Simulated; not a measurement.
# What a change does: single-point calculation on C

System: C (4 atoms in the cell).
Method of the first run: DFT PBE, scalar-relativistic, plane waves, PAW, PAW set soft_1, no spin polarisation.

The structure derives from an entry of the Crystallography Open Database. Text and figures count atoms from 1; the logs count them from 0 in places.

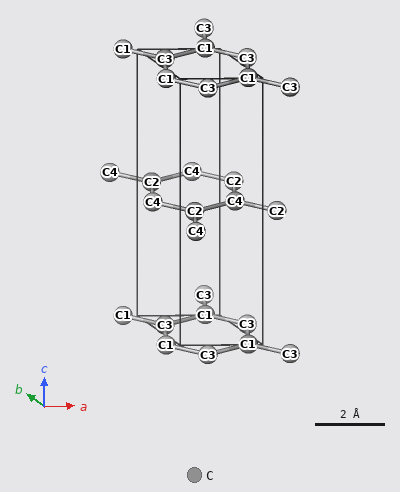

The structure (ball-and-stick view of the cell of the calculation, seen at an oblique angle; neighbours outside the cell are drawn fainter; atoms are numbered from 1 in the order of the input). An atom can appear more than once, as a periodic image.

## The input, the first run
```yaml
crystal:
  lattice:
    - [2.4090531405, 0.0, 0.0]
    - [-1.2045265702, 2.1360716891, 0.0]
    - [0.0, 0.0, 8.5653080463]
  atoms:
    - { symbol: C, position: [-0.1731148902, 0.0, 0.0025] }
    - { symbol: C, position: [0.1731148902, 0.0, 0.5025] }
    - { symbol: C, position: [0.1602151513, 0.6666666667, 0.0025] }
    - { symbol: C, position: [0.8397848487, 0.3333333333, 0.5025] }
basis:
  ecutwfc: 520.0
kpoints:
  mp_grid: { grid: [18, 18, 6] }
hamiltonian:
  xc: pbe
  pseudopotentials: { kind: paw, paw: { folder: soft_1 } }
scf:
  occupations: { method: gaussian, width: 0.15 }
output:
  forces: true
  stress: true
  eigenvalues: true
```

Command:
```bash
dft run input.yaml --threads 2 --pin off --max-ram 4096MiB --backend cpu --events-out ev --progress --plain --runs-dir out
```

Hardware: 2 threads of Arm Neoverse N1, 98 GiB of memory available, shared host.

## Output, shortened to warnings, some set-up lines, iterations and results (the first run)
```
Basis set: ecut = 520 eV, 1193 PW (Γ), exchange–correlation on 36×40×128 points (8 copies of the dense FFT grid, shifted against one another)
Symmetry: 4 space group operations
k-points: 656 of 1944
Initial density: superposition of atomic densities (chi_scale 0.1, normalization cell)
[...]
SCF iter   1: F=—  HF=-1006.253833 eV  |F-HF|=—  |Δ(HF+E_count)|=         —  Δρ=1.20e-1  dr2=5.80e0  ethr=3.10e-3  ⟨swp⟩=5.5  Hψ=47324  notcnv=0
SCF iter   2: F=—  HF=-1003.852802 eV  |F-HF|=—  |Δ(HF+E_count)|=    2.40e0  Δρ=4.21e-2  dr2=4.68e-1  ethr=3.10e-3  ⟨swp⟩=3.0  Hψ=23592  notcnv=0
SCF iter   3: F=—  HF=-1003.711658 eV  |F-HF|=—  |Δ(HF+E_count)|=   1.41e-1  Δρ=8.41e-3  dr2=9.79e-3  ethr=2.93e-3  ⟨swp⟩=3.1  Hψ=20242  notcnv=0
SCF iter   4: F=—  HF=-1003.713506 eV  |F-HF|=—  |Δ(HF+E_count)|=   1.85e-3  Δρ=3.68e-4  dr2=9.89e-5  ethr=6.12e-5  ⟨swp⟩=2.1  Hψ=11742  notcnv=0
SCF iter   5: F=—  HF=-1003.713507 eV  |F-HF|=—  |Δ(HF+E_count)|=   5.57e-7  Δρ=2.16e-4  dr2=1.70e-5  ethr=6.18e-7  ⟨swp⟩=2.0  Hψ=13130  notcnv=0
SCF iter   6: F=—  HF=-1003.713503 eV  |F-HF|=—  |Δ(HF+E_count)|=   3.81e-6  Δρ=6.21e-5  dr2=6.76e-7  ethr=1.07e-7  ⟨swp⟩=2.2  Hψ=12850  notcnv=0
SCF iter   7: F=-1003.713504 eV  HF=-1003.713504 eV  |F-HF|=8.20e-9  |Δ(HF+E_count)|=   6.18e-7  Δρ=8.82e-6  dr2=1.75e-8  ethr=6.25e-10  ⟨swp⟩=7.3  Hψ=48939  notcnv=0
SCF 1 converged in 7 iterations: F = -1003.713504 eV  dr2 = 1.75e-8
SCF converged after 7 iterations
Free energy (F): -1003.713504 eV
Harris-Foulkes:  -1003.713504 eV  (|F-HF|=8.20e-9)
Internal energy: -1003.712757 eV  (E = F + TS)
E sigma→0 (E₀):  -1003.713130 eV
Entropy (-TS):   -0.000747 eV (-0.187 meV/atom)
Fermi energy:    4.807375 eV
--- Per-component energies (eV) ---
  E_band       = -71.477570
  E_kinetic    = 357.836082
  E_local      = -903.965344  (includes V_loc(G=0)·N_el)
  E_nonlocal   = 94.584668
  E_hartree    = 322.205167
  E_xc         = -188.741641
  E_vxc        = -232.459558  (∫ρ·V_xc dr)
  E_paw        = -400.843669  (= ΣΔE_a)
  E_vpaw       = -31.884977  (= ΣTr[D̂ρ^β])
  E_aug_tail   = 0.000000  (compensation charges beyond the density's cutoff)
  E_ewald      = -284.788020
  E_smearing   = -0.000747  (= −TS)
  E_closure    = 0.000000  (closes the sum)
  Σ components = -1003.713504   (vs F -1003.713504, Δ=0.00e0)
--- Forces (eV/Å), atoms counted from 1 ---
  atom   1  C      0.00158841     0.28374673     0.00000000
  atom   2  C     -0.00158841    -0.28374673    -0.00000000
  atom   3  C     -0.00082650    -0.28538251    -0.00000000
  atom   4  C      0.00082650     0.28538251     0.00000000
  max |Σ_I F_I| component: 5.55e-17 eV/Å
--- Stress (GPa, compression-positive) ---
       20.783409       0.004353       0.000000
        0.004353       3.566059       0.000000
        0.000000       0.000000       0.068352
  P = ⅓ Tr σ = 8.1393 GPa (81.393 kbar)
```

The input of the second run differs as follows (lines with − go, lines with + come):
```diff
+  symmetry: { detect: false }
+  xc_grid: 3
-  mp_grid: { grid: [18, 18, 6] }
+  mp_grid: { grid: [12, 12, 4] }
```

Predict how the results change.

The free energy of the second run is 1.4 meV per atom higher, the joint effect of these numerical settings. The largest force goes from 0.285 to 0.217 eV/Å. The number of SCF iterations is the same. The irreducible k-points go from 656 to 292.

## Output, shortened to warnings, some set-up lines, iterations and results (the second run)
```
Basis set: ecut = 520 eV, 1193 PW (Γ), exchange–correlation on 54×60×192 points (27 copies of the dense FFT grid, shifted against one another)
Symmetry: 1 space group operations
k-points: 292 of 576 (time reversal used)
Initial density: superposition of atomic densities (chi_scale 0.1, normalization cell)
[...]
SCF iter   1: F=—  HF=-1006.248617 eV  |F-HF|=—  |Δ(HF+E_count)|=         —  Δρ=1.20e-1  dr2=5.80e0  ethr=3.10e-3  ⟨swp⟩=5.5  Hψ=21057  notcnv=0
SCF iter   2: F=—  HF=-1003.846994 eV  |F-HF|=—  |Δ(HF+E_count)|=    2.40e0  Δρ=4.21e-2  dr2=4.69e-1  ethr=3.10e-3  ⟨swp⟩=3.0  Hψ=10494  notcnv=0
SCF iter   3: F=—  HF=-1003.707234 eV  |F-HF|=—  |Δ(HF+E_count)|=   1.40e-1  Δρ=2.98e-3  dr2=1.40e-3  ethr=2.93e-3  ⟨swp⟩=3.1  Hψ=9034  notcnv=0
SCF iter   4: F=—  HF=-1003.707703 eV  |F-HF|=—  |Δ(HF+E_count)|=   4.69e-4  Δρ=2.30e-4  dr2=2.21e-5  ethr=8.74e-6  ⟨swp⟩=2.5  Hψ=5826  notcnv=0
SCF iter   5: F=—  HF=-1003.707733 eV  |F-HF|=—  |Δ(HF+E_count)|=   2.95e-5  Δρ=1.94e-4  dr2=1.39e-5  ethr=1.38e-7  ⟨swp⟩=2.0  Hψ=5842  notcnv=0
SCF iter   6: F=—  HF=-1003.707729 eV  |F-HF|=—  |Δ(HF+E_count)|=   3.48e-6  Δρ=2.71e-5  dr2=1.10e-7  ethr=8.67e-8  ⟨swp⟩=2.3  Hψ=5505  notcnv=0
SCF iter   7: F=-1003.707729 eV  HF=-1003.707729 eV  |F-HF|=1.06e-9  |Δ(HF+E_count)|=   1.89e-7  Δρ=2.90e-6  dr2=2.28e-9  ethr=6.25e-10  ⟨swp⟩=6.9  Hψ=20472  notcnv=0
SCF 1 converged in 7 iterations: F = -1003.707729 eV  dr2 = 2.28e-9
SCF converged after 7 iterations
Free energy (F): -1003.707729 eV
Harris-Foulkes:  -1003.707729 eV  (|F-HF|=1.06e-9)
Internal energy: -1003.706039 eV  (E = F + TS)
E sigma→0 (E₀):  -1003.706884 eV
Entropy (-TS):   -0.001690 eV (-0.423 meV/atom)
Fermi energy:    4.807348 eV
--- Per-component energies (eV) ---
  E_band       = -71.472474
  E_kinetic    = 357.843168
  E_local      = -903.966942  (includes V_loc(G=0)·N_el)
  E_nonlocal   = 94.586020
  E_hartree    = 322.205216
  E_xc         = -188.741339
  E_vxc        = -232.459096  (∫ρ·V_xc dr)
  E_paw        = -400.844143  (= ΣΔE_a)
  E_vpaw       = -31.885516  (= ΣTr[D̂ρ^β])
  E_aug_tail   = 0.000000  (compensation charges beyond the density's cutoff)
  E_ewald      = -284.788020
  E_smearing   = -0.001690  (= −TS)
  E_closure    = 0.000000  (closes the sum)
  Σ components = -1003.707729   (vs F -1003.707729, Δ=0.00e0)
--- Forces (eV/Å), atoms counted from 1 ---
  atom   1  C      0.00319934     0.21501675     0.00000987
  atom   2  C     -0.00319931    -0.21501690     0.00001271
  atom   3  C     -0.00256160    -0.21657803     0.00000963
  atom   4  C      0.00256148     0.21657825     0.00001271
  max |Σ_I F_I| component: 4.49e-5 eV/Å
--- Stress (GPa, compression-positive) ---
       20.343078       0.016039      -0.000000
        0.016039       4.073418      -0.000000
       -0.000000      -0.000000       0.053530
  P = ⅓ Tr σ = 8.1567 GPa (81.567 kbar)
```

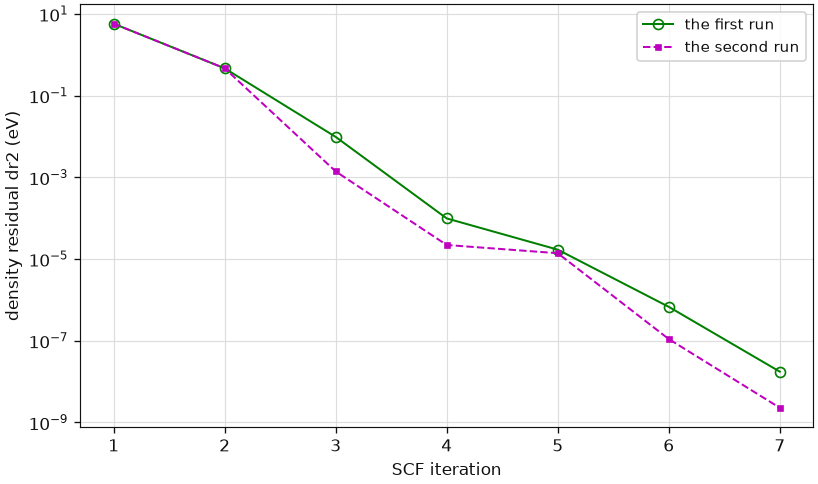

Convergence of the two runs: density residual dr2 against the SCF iteration. The first run takes 7 iterations in all, and the second run takes 7.

## The two runs side by side

| quantity | the first run | the second run |
| --- | --- | --- |
| outcome | converged | converged |
| free energy per atom (eV) | −250.9284 | −250.9269 |
| energy per atom, smearing taken to zero (eV) | −250.9283 | −250.9267 |
| pressure (GPa) | 8.14 | 8.16 |
| largest force (eV/Å) | 0.285 | 0.217 |
| SCF iterations | 7 | 7 |
| irreducible k-points | 656 | 292 |
| plane waves at Γ | 1193 | 1193 |
| wall time (shared host) | 24 s | 19 s |

For the second run: These settings are looser than, or depart from, a standard set-up, so the numbers are not reference values for this system. The mesh needn't hold the band edges, so the true gap of this method can differ.
